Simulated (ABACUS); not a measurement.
## Electronic-structure run of As (part 2 of 3)

As (R-3m, 2 atoms in the cell); Kohn-Sham DFT of a periodic cell, PBE, spin-orbit coupling, PseudoDojo NC FR 0.4 PBE stringent, no spin polarisation (ABACUS 3.10.1); cutoff 1428.6 eV, 6×6×6 k-mesh, fermi-dirac of 0.05 eV. The structure derives from an entry of the Crystallography Open Database.

Geometry of the input (Å; fractional positions):
```
1.8808  1.0859  3.5141
-1.8808  1.0859  3.5141
0.0000  -2.1718  3.5141
As 0.2260  0.2260  0.2260
As 0.7740  0.7740  0.7740
```

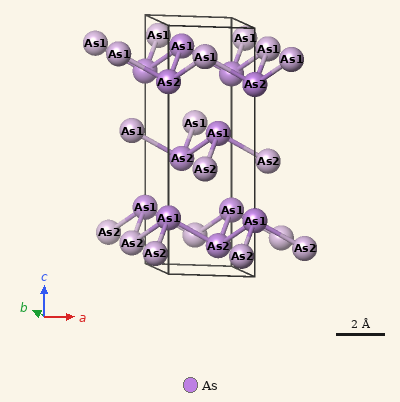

Figure 1. The structure as given in the input (ball-and-stick view of the cell 3 times as large as that of the calculation, set on its symmetry axes, seen slightly off an axis; neighbours outside the cell are drawn fainter; atoms are numbered from 1 in the order of the input).

**The program's output, continued**
```
----------------------------------------------------------
 E_KohnSham     -1220.8369902469     -16610.3393965286
 E_Harris       -1220.8364775728     -16610.3324212387
 E_Fermi        0.8901460310         12.1110580737
----------------------------------------------------------

 LCAO ALGORITHM --------------- ION=   1  ELEC=   7--------------------------------
total magnetism (Bohr mag/cell)	-8.42298e-16	6.79768e-17	5.81565e-16
       absolute magnetism (Bohr mag/cell) = 3.65512e-15

 Density error is 1.10813248036e-06
----------------------------------------------------------
     Energy           Rydberg                 eV
----------------------------------------------------------
 E_KohnSham     -1220.8369902473     -16610.3393965340
 E_Harris       -1220.8367925877     -16610.3367072367
 E_Fermi        0.8901541815         12.1111689672
----------------------------------------------------------

 LCAO ALGORITHM --------------- ION=   1  ELEC=   8--------------------------------
total magnetism (Bohr mag/cell)	4.02459e-16	-3.88252e-16	-9.26195e-16
       absolute magnetism (Bohr mag/cell) = 4.10489e-15

 Density error is 9.44201841955e-08
----------------------------------------------------------
     Energy           Rydberg                 eV
----------------------------------------------------------
 E_KohnSham     -1220.8369902474     -16610.3393965344
 E_KS(sigma->0) -1220.8369182626     -16610.3384171318
 E_Harris       -1220.8370139919     -16610.3397195957
 E_band         -185.9265888198      -2529.6610176529
 E_one_elec     -1037.2445355942     -14112.4359034456
 E_Hartree      489.6937690069       6662.6255335897
 E_xc           -110.5675454449      -1504.3486319244
 E_Ewald        -562.7185342456      -7656.1784359488
 E_entropy(-TS) -0.0001439695        -0.0019588053
 E_descf        0.0000000000         0.0000000000
 E_exx          0.0000000000         0.0000000000
 E_Fermi        0.8901555859         12.1111880741
----------------------------------------------------------

 charge density convergence is achieved
 final etot is -16610.339397 eV
 EFERMI = 12.111188074 eV

 STATE ENERGY(eV) AND OCCUPATIONS    NSPIN == 4
 1/216 kpoint (Cartesian) = 0.0000 0.0000 0.0000 (1327 pws)
       1       -173.770     0.00462963
       2       -173.770     0.00462963
       3       -173.770     0.00462963
       4       -173.770     0.00462963
       5       -120.553     0.00462963
       6       -120.553     0.00462963
       7       -120.548     0.00462963
       8       -120.548     0.00462963
       9       -115.552     0.00462963
      10       -115.552     0.00462963
      11       -115.548     0.00462963
      12       -115.548     0.00462963
      13       -115.523     0.00462963
      14       -115.523     0.00462963
      15       -115.520     0.00462963
      16       -115.520     0.00462963
      17       -24.6669     0.00462963
      18       -24.6669     0.00462963
      19       -24.6376     0.00462963
      20       -24.6376     0.00462963
      21       -24.6264     0.00462963
      22       -24.6264     0.00462963
      23       -24.6014     0.00462963
      24       -24.6014     0.00462963
      25       -23.9517     0.00462963
      26       -23.9517     0.00462963
      27       -23.9369     0.00462963
      28       -23.9369     0.00462963
      29       -23.9232     0.00462963
      30       -23.9232     0.00462963
      31       -23.8613     0.00462963
      32       -23.8613     0.00462963
      33       -23.8604     0.00462963
      34       -23.8604     0.00462963
      35       -23.8589     0.00462963
      36       -23.8589     0.00462963
      37       -2.99010     0.00462963
      38       -2.99010     0.00462963
      39        6.27442     0.00462963
      40        6.27442     0.00462963
      41        9.57398     0.00462963
      42        9.57398     0.00462963
      43        10.0260     0.00462963
      44        10.0260     0.00462963
      45        10.2027     0.00462963
      46        10.2027     0.00462963
      47        13.7058    6.52911e-17
      48        13.7058    6.52911e-17
      49        14.9758    6.08138e-28
      50        14.9758    6.08138e-28
      51        15.2133    5.26018e-30
      52        15.2133    5.26018e-30
      53        19.2200    8.29897e-65
      54        19.2200    8.29897e-65
      55        19.2579    3.89143e-65
      56        19.2579    3.89143e-65
      57        20.5598    1.91174e-76
      58        20.5598    1.91174e-76
      59        21.2279    3.01318e-82
      60        21.2279    3.01318e-82
      61        21.2294    2.92461e-82
      62        21.2294    2.92461e-82
      63        21.6152    1.30323e-85
      64        21.6152    1.30323e-85
      65        30.1280        0.00000
      66        30.1280        0.00000
      67        36.3959        0.00000
      68        36.3959        0.00000

 2/216 kpoint (Cartesian) = 0.044307 0.025581 0.015809 (1316 pws)
       1       -173.770     0.00462963
       2       -173.770     0.00462963
       3       -173.770     0.00462963
       4       -173.770     0.00462963
       5       -120.551     0.00462963
       6       -120.551     0.00462963
       7       -120.547     0.00462963
       8       -120.547     0.00462963
       9       -115.552     0.00462963
      10       -115.552     0.00462963
      11       -115.548     0.00462963
      12       -115.548     0.00462963
      13       -115.523     0.00462963
      14       -115.523     0.00462963
      15       -115.520     0.00462963
      16       -115.520     0.00462963
      17       -24.6647     0.00462963
      18       -24.6647     0.00462963
      19       -24.6404     0.00462963
      20       -24.6404     0.00462963
      21       -24.6224     0.00462963
      22       -24.6224     0.00462963
      23       -24.6019     0.00462963
      24       -24.6019     0.00462963
      25       -23.9496     0.00462963
      26       -23.9496     0.00462963
      27       -23.9378     0.00462963
      28       -23.9378     0.00462963
      29       -23.9175     0.00462963
      30       -23.9175     0.00462963
      31       -23.8706     0.00462963
      32       -23.8706     0.00462963
      33       -23.8615     0.00462963
      34       -23.8615     0.00462963
      35       -23.8573     0.00462963
      36       -23.8573     0.00462963
      37       -2.62067     0.00462963
      38       -2.62067     0.00462963
      39        5.09496     0.00462963
      40        5.09496     0.00462963
      41        9.44674     0.00462963
      42        9.44674     0.00462963
      43        9.81151     0.00462963
      44        9.81151     0.00462963
      45        10.2574     0.00462963
      46        10.2574     0.00462963
      47        13.9047    1.22339e-18
      48        13.9047    1.22339e-18
      49        14.6371    5.31750e-25
      50        14.6371    5.31750e-25
      51        14.8389    9.38850e-27
      52        14.8389    9.38850e-27
      53        18.3895    1.35851e-57
      54        18.3895    1.35851e-57
      55        19.2256    7.41850e-65
      56        19.2256    7.41850e-65
      57        19.3394    7.61502e-66
      58        19.3394    7.61502e-66
      59        23.3066        0.00000
      60        23.3066        0.00000
      61        23.5500        0.00000
      62        23.5500        0.00000
      63        24.5640        0.00000
      64        24.5640        0.00000
      65        30.4575        0.00000
      66        30.4575        0.00000
      67        33.6795        0.00000
      68        33.6795        0.00000

 3/216 kpoint (Cartesian) = 0.088615 0.051162 0.031619 (1306 pws)
       1       -173.770     0.00462963
       2       -173.770     0.00462963
       3       -173.770     0.00462963
       4       -173.770     0.00462963
       5       -120.550     0.00462963
       6       -120.550     0.00462963
       7       -120.548     0.00462963
       8       -120.548     0.00462963
       9       -115.551     0.00462963
      10       -115.551     0.00462963
      11       -115.549     0.00462963
      12       -115.549     0.00462963
      13       -115.522     0.00462963
      14       -115.522     0.00462963
      15       -115.521     0.00462963
      16       -115.521     0.00462963
      17       -24.6597     0.00462963
      18       -24.6597     0.00462963
      19       -24.6445     0.00462963
      20       -24.6445     0.00462963
      21       -24.6155     0.00462963
      22       -24.6155     0.00462963
      23       -24.6038     0.00462963
      24       -24.6038     0.00462963
      25       -23.9449     0.00462963
      26       -23.9449     0.00462963
      27       -23.9364     0.00462963
      28       -23.9364     0.00462963
      29       -23.9068     0.00462963
      30       -23.9068     0.00462963
      31       -23.8834     0.00462963
      32       -23.8834     0.00462963
      33       -23.8665     0.00462963
      34       -23.8665     0.00462963
      35       -23.8598     0.00462963
      36       -23.8598     0.00462963
      37       -1.54294     0.00462963
      38       -1.54294     0.00462963
      39        2.76142     0.00462963
      40        2.76142     0.00462963
      41        9.22907     0.00462963
      42        9.22907     0.00462963
      43        9.38648     0.00462963
      44        9.38648     0.00462963
      45        10.9853     0.00462963
      46        10.9853     0.00462963
      47        12.7161    2.58072e-08
      48        12.7161    2.58072e-08
      49        13.4179    2.06702e-14
      50        13.4179    2.06702e-14
      51        13.9468    5.26430e-19
      52        13.9468    5.26430e-19
      53        19.8995    1.03946e-70
      54        19.8995    1.03946e-70
      55        20.3903    5.67146e-75
      56        20.3903    5.67146e-75
      57        21.4099    7.90376e-84
      58        21.4099    7.90376e-84
      59        24.9674        0.00000
      60        24.9674        0.00000
      61        27.5158        0.00000
      62        27.5158        0.00000
      63        27.7017        0.00000
      64        27.7017        0.00000
      65        28.8337        0.00000
      66        28.8337        0.00000
      67        30.0381        0.00000
      68        30.0381        0.00000

 4/216 kpoint (Cartesian) = 0.13292 0.076743 0.047428 (1315 pws)
       1       -173.770     0.00462963
       2       -173.770     0.00462963
       3       -173.770     0.00462963
       4       -173.770     0.00462963
       5       -120.549     0.00462963
       6       -120.549     0.00462963
       7       -120.548     0.00462963
       8       -120.548     0.00462963
       9       -115.550     0.00462963
      10       -115.550     0.00462963
      11       -115.549     0.00462963
      12       -115.549     0.00462963
      13       -115.522     0.00462963
      14       -115.522     0.00462963
      15       -115.521     0.00462963
      16       -115.521     0.00462963
      17       -24.6563     0.00462963
      18       -24.6563     0.00462963
      19       -24.6470     0.00462963
      20       -24.6470     0.00462963
      21       -24.6109     0.00462963
      22       -24.6109     0.00462963
      23       -24.6062     0.00462963
      24       -24.6062     0.00462963
      25       -23.9426     0.00462963
      26       -23.9426     0.00462963
      27       -23.9342     0.00462963
      28       -23.9342     0.00462963
      29       -23.8992     0.00462963
      30       -23.8992     0.00462963
      31       -23.8922     0.00462963
      32       -23.8922     0.00462963
      33       -23.8680     0.00462963
      34       -23.8680     0.00462963
      35       -23.8631     0.00462963
      36       -23.8631     0.00462963
      37      -0.273107     0.00462963
      38      -0.273107     0.00462963
      39       0.973069     0.00462963
      40       0.973069     0.00462963
      41        9.19796     0.00462963
      42        9.19796     0.00462963
      43        9.28788     0.00462963
      44        9.28788     0.00462963
      45        11.7292     0.00462740
      46        11.7292     0.00462740
      47        11.8000     0.00462047
      48        11.8000     0.00462047
      49        12.5155    1.42320e-06
      50        12.5155    1.42320e-06
      51        13.5402    1.79291e-15
      52        13.5402    1.79291e-15
      53        21.6149    1.30967e-85
      54        21.6149    1.30967e-85
      55        22.3498        0.00000
      56        22.3498        0.00000
      57        24.2063        0.00000
      58        24.2063        0.00000
      59        24.4481        0.00000
      60        24.4481        0.00000
      61        24.8260        0.00000
      62        24.8260        0.00000
      63        25.4931        0.00000
      64        25.4931        0.00000
      65        31.6275        0.00000
      66        31.6275        0.00000
      67        32.4495        0.00000
      68        32.4495        0.00000

 5/216 kpoint (Cartesian) = 0.17723 0.10232 0.063238 (1320 pws)
       1       -173.770     0.00462963
       2       -173.770     0.00462963
       3       -173.770     0.00462963
       4       -173.770     0.00462963
       5       -120.550     0.00462963
       6       -120.550     0.00462963
       7       -120.548     0.00462963
       8       -120.548     0.00462963
       9       -115.551     0.00462963
      10       -115.551     0.00462963
      11       -115.549     0.00462963
      12       -115.549     0.00462963
      13       -115.522     0.00462963
      14       -115.522     0.00462963
      15       -115.521     0.00462963
      16       -115.521     0.00462963
      17       -24.6597     0.00462963
      18       -24.6597     0.00462963
      19       -24.6445     0.00462963
      20       -24.6445     0.00462963
      21       -24.6155     0.00462963
      22       -24.6155     0.00462963
      23       -24.6038     0.00462963
      24       -24.6038     0.00462963
      25       -23.9449     0.00462963
      26       -23.9449     0.00462963
      27       -23.9364     0.00462963
      28       -23.9364     0.00462963
      29       -23.9068     0.00462963
      30       -23.9068     0.00462963
      31       -23.8834     0.00462963
      32       -23.8834     0.00462963
      33       -23.8665     0.00462963
      34       -23.8665     0.00462963
      35       -23.8598     0.00462963
      36       -23.8598     0.00462963
      37       -1.54294     0.00462963
      38       -1.54294     0.00462963
      39        2.76142     0.00462963
      40        2.76142     0.00462963
      41        9.22907     0.00462963
      42        9.22907     0.00462963
      43        9.38648     0.00462963
      44        9.38648     0.00462963
      45        10.9853     0.00462963
      46        10.9853     0.00462963
      47        12.7161    2.58072e-08
      48        12.7161    2.58072e-08
      49        13.4179    2.06702e-14
      50        13.4179    2.06702e-14
      51        13.9468    5.26430e-19
      52        13.9468    5.26430e-19
      53        19.8995    1.03946e-70
      54        19.8995    1.03946e-70
      55        20.3903    5.67146e-75
      56        20.3903    5.67146e-75
      57        21.4099    7.90376e-84
      58        21.4099    7.90376e-84
      59        24.9674        0.00000
      60        24.9674        0.00000
      61        27.5158        0.00000
      62        27.5158        0.00000
      63        27.7017        0.00000
      64        27.7017        0.00000
      65        28.8337        0.00000
      66        28.8337        0.00000
      67        30.0381        0.00000
      68        30.0381        0.00000
```
